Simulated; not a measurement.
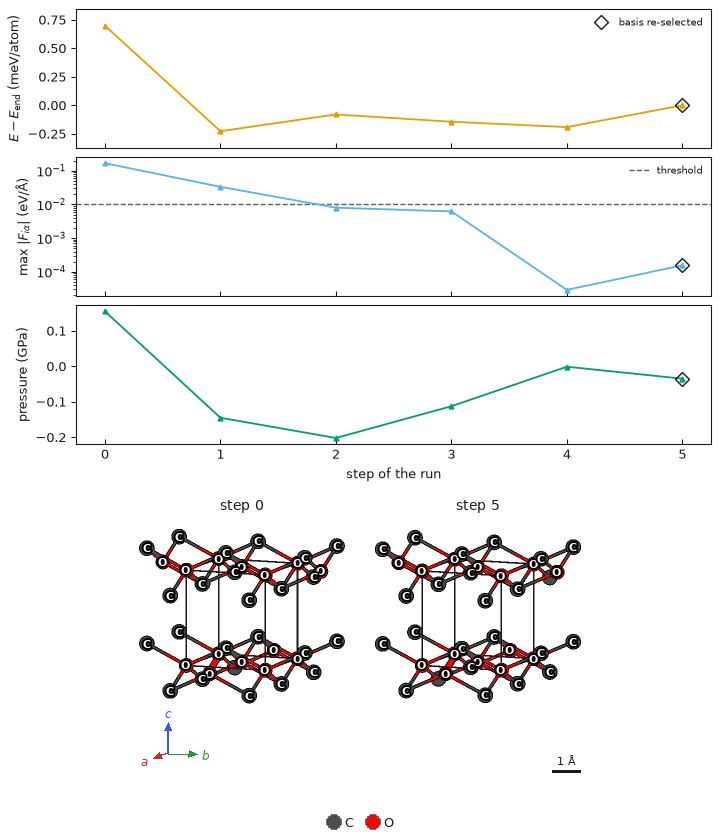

First and last geometry of a relaxation of a crystal of CO (a generated structure, set up in P4/nmm), with the history of the run. Style: ball-and-stick. Shown: the cell of the calculation, slightly off an axis.

Case: Sn → C on all its sites, cell and atoms relaxed.

Method: DFT PBEsol, scalar-relativistic, plane waves, PAW.

Input
```yaml
crystal:
  lattice:
    - [3.0594883223, 0.0, 0.0]
    - [0.0, 3.0594883223, 0.0]
    - [0.0, 0.0, 3.4580227596]
  atoms:
    - { symbol: C, position: [0.0, 0.5, 0.2053754185] }
    - { symbol: C, position: [0.5, 0.0, 0.7946245815] }
    - { symbol: O, position: [0.5, 0.5, 0.0] }
    - { symbol: O, position: [0.0, 0.0, 0.0] }
basis:
  ecutwfc: 420
kpoints:
  mp_grid: { grid: [12, 12, 10] }
hamiltonian:
  xc: pbesol
scf:
  occupations: { method: gaussian, width: 0.01 }
output:
  forces: true
  stress: true
  eigenvalues: true
relax:
  adjacent_minimum: "off"
  f_tol: 0.01
  max_steps: 60
  cell: { stress_tol: 0.1 }
```

Launched with:
```bash
dft run input.yaml --threads 1 --pin off --max-ram 2560MiB --backend cpu --events-out ev --progress --plain --runs-dir out
```

Question: Read the history and describe the run.

Answer: It converged. The largest moves relative to the cell, 0.006 Å, are those of C1 and C2. C2 goes along +c. O stays in place. Cell: a = b 3.059 → 3.067 Å (+0.3 %), c 3.458 → 3.431 Å (−0.8 %). Volume −0.3 %. The space group stays P4/nmm (No. 129). Over 4 accepted moves (5 points after the start) the energy falls by 0.7 meV per atom. The largest force component goes from 0.17 to 0.00016 eV/Å. Pressure: 0.16 GPa at the start and −0.03 GPa at the end. At 1 point the geometry stayed and the basis and grid were re-selected for the new cell (energy shift of 0.2 meV per atom at most each time). The run took 41 s on 1 thread of Intel(R) Xeon(R) Platinum 8259CL CPU @ 2.50GHz (Skylake/Cascade Lake), on a shared host, peak memory 0.42 GiB.

Limits of the set-up: without a dispersion correction the spacing of layers or molecules that only dispersion holds together is unreliable.
